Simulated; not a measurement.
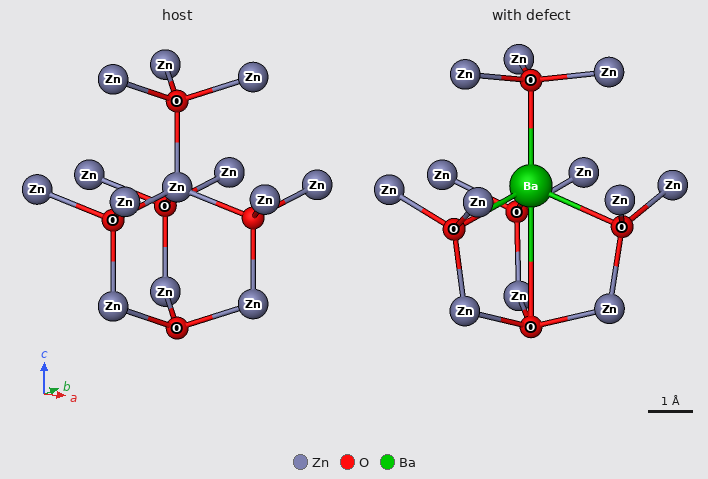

Left: perfect ZnO. Right: the same region with one point defect, after relaxing the atoms in a supercell of 36 sites. Style: ball-and-stick. Shown: the atoms within 3.8 Å of one point, slightly off an axis.

Method: DFT PBE, scalar-relativistic, plane waves, PAW. (plane-wave cutoff 420 eV; k-point mesh 2 × 2 × 2; occupations gaussian; smearing width 0.01 eV; mesh shifted by (0.5, 0.5, 0.5); collinear spin) The cell is small and the k-mesh coarse, so the numbers are rough. A uniform background neutralises the charged cell. The axes drawn are those of the host's conventional cell.

> Which defect is it?

A zinc atom is replaced by barium.

The charge state of the cell is +1.

> What does the relaxation do around it?

In the host the Zn atom has 4 O at 2.00 to 2.01 Å; the Ba atom ends with 4 O at 2.43 to 2.46 Å. Of the host's atoms, an oxygen atom moves furthest from its site, by 0.49 Å.

Timing: of two of the runs behind this (inputs of 36 atoms), the shorter needed 4.3 s of wall time and the longer 76 s, on 4 threads of AMD EPYC 9R45 (Zen 5) or Intel Xeon 6975P-C (Granite Rapids). The machines were shared, so the times are rough. The program was a development build.
